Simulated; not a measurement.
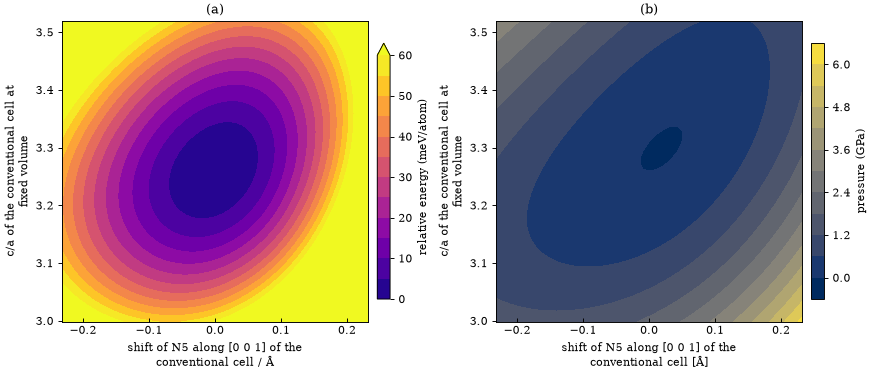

In₃GaN₄ (P3m1, No. 156; 8 atoms in the cell). The energy is mapped over a free internal coordinate and the cell. First axis: shift of N5 along [0 0 1] of the conventional cell, Cartesian (0 0 1), its symmetry partners moved as symmetry demands (measured in the relaxed cell). Second axis: c/a of the conventional cell at fixed volume. Nothing is relaxed (all other coordinates fixed). The scan uses a 7 × 7 grid. Points are written as (first, second). All energies are given in meV/atom relative to the lowest grid point. Computed with DFT PBEsol, scalar-relativistic, plane waves, PAW. Settings: cutoff 520 eV, k-mesh 15×15×4 in the order of the run's cell vectors, gaussian smearing 0.15 eV, no spin polarisation.

Panel (a) is the energy and panel (b) the computed pressure on the same grid.

Drawn: filled contours, one colour for all values above the top of the scale. Between grid points the surface is interpolated.

How does the pressure vary over the map, and what is it at the lowest grid point?

It runs from 0.0 GPa at (0.000 Å, 3.259) to 6.2 GPa at (0.232 Å, 2.999). At the lowest grid point, (0.000 Å, 3.259), it is 0.0 GPa.

PAW datasets: the set soft_1.

The run behind this (8 atoms in its input) took 29 min of wall time on 4 threads of Arm Neoverse N1. Launch command: `dft run input.yaml --threads 4 --pin off --max-ram 8192MiB --backend cpu --events-out ev --progress --plain --runs-dir out`. The host was shared, so the time is rough. The program was a development build.
